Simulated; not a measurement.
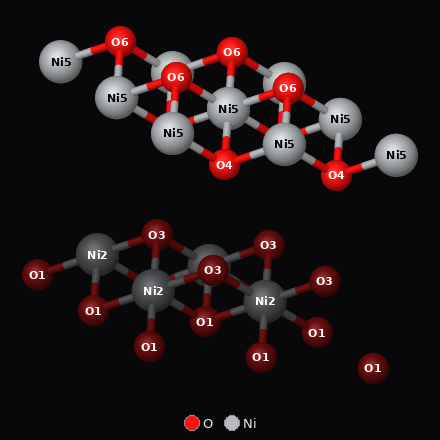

The system is a bilayer of two NiO₂ sheets (1T type) (6 atoms in the cell); the picture shows the structure at the first grid point; the lower layer is drawn fainter. 
- The upper layer of a bilayer is slid over the lower one; relaxed at each slide: nothing; the origin of the map has O4 above O3; the distance between the facing planes is held at 2.80 Å.
- Places are given modulo a cell vector. The map is drawn in real space over the plane of the slide.
- The grid has 6 × 6 points; 10 points were computed and 26 follow by symmetry.
- Energies: mJ/m², counted from the lowest grid point.
- At a held distance the lowest stacking need not be the one that binds best once the distance relaxes.
- The calculation used DFT PBE+D3(BJ), scalar-relativistic, plane waves, PAW. Settings: cutoff 420 eV, k-mesh 12×12×1, gaussian smearing 0.05 eV, no spin polarisation.

Its coordinates:

```yaml
crystal:
  lattice:
    - [2.81117, 0.00000, 0.00000]
    - [-1.40558, 2.43454, 0.00000]
    - [0.00000, 0.00000, 21.28237]
  atoms:
    - { symbol: O, position: [0.99663, 0.99325, 0.21144] }
    - { symbol: Ni, position: [0.32996, 0.65992, 0.25587] }
    - { symbol: O, position: [0.66330, 0.32659, 0.30030] }
    - { symbol: O, position: [0.66330, 0.32659, 0.43187] }
    - { symbol: Ni, position: [0.99663, 0.99326, 0.47630] }
    - { symbol: O, position: [0.32997, 0.65994, 0.52073] }
```

Range: slide of the upper layer along the first cell vector from 0.000 to 0.833; slide of the upper layer along the second cell vector from 0.000 to 0.833.

Q: What will the energy surface look like?

A: The lowest grid point is at (4/6, 2/6) of the cell vectors. A higher local minimum lies near (2/6, 4/6) of the cell vectors (0.7 mJ/m² above the lowest at that grid point). The highest grid point, (0/6, 0/6) of the cell vectors, lies 60.3 mJ/m² above the lowest. On the interpolated surface the easiest way out of the lowest well to a well of about the same depth near (2/6, 4/6) of the cell vectors passes a barrier of about 6.6 mJ/m². Facing atoms of the upper layer at the lowest point: O above Ni of a deeper plane, the Ni behind them above O; at the highest: O above O, the Ni behind them above O.

| second ↓, first → | 0/6 | 1/6 | 2/6 | 3/6 | 4/6 | 5/6 |
| --- | --- | --- | --- | --- | --- | --- |
| 5/6 | 46.7 | 26.5 | 6.9 | 6.9 | 26.5 | 46.7 |
| 4/6 | 19.8 | 6.9 | 0.7 | 6.9 | 19.8 | 26.5 |
| 3/6 | 6.6 | 6.9 | 6.9 | 6.6 | 6.5 | 6.5 |
| 2/6 | 19.8 | 26.5 | 19.8 | 6.5 | 0.0 | 6.5 |
| 1/6 | 46.7 | 46.7 | 26.5 | 6.5 | 6.5 | 26.5 |
| 0/6 | 60.3 | 46.7 | 19.8 | 6.6 | 19.8 | 46.7 |

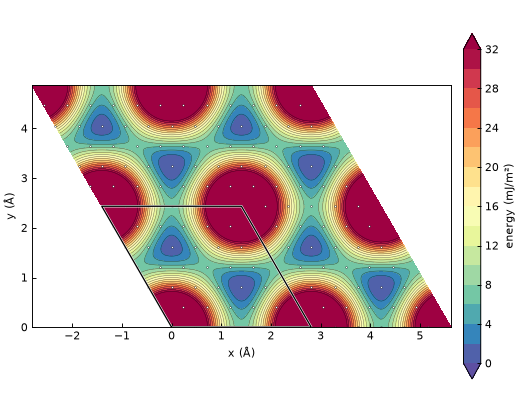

Drawn: filled contours, dots at the grid points, the outline of one cell of the 2 × 2 shown, one colour for all values above the top of the scale. Between grid points the surface is interpolated.

Each point was launched as `dft run input.yaml --threads 1 --pin off --max-ram 3072MiB --backend cpu --events-out ev --progress --plain --runs-dir out`. Time for the 10 points that were run: 6.3 min on 1 thread of AMD EPYC 7R43 64-Core Processor (Zen 3), with other jobs on the host.
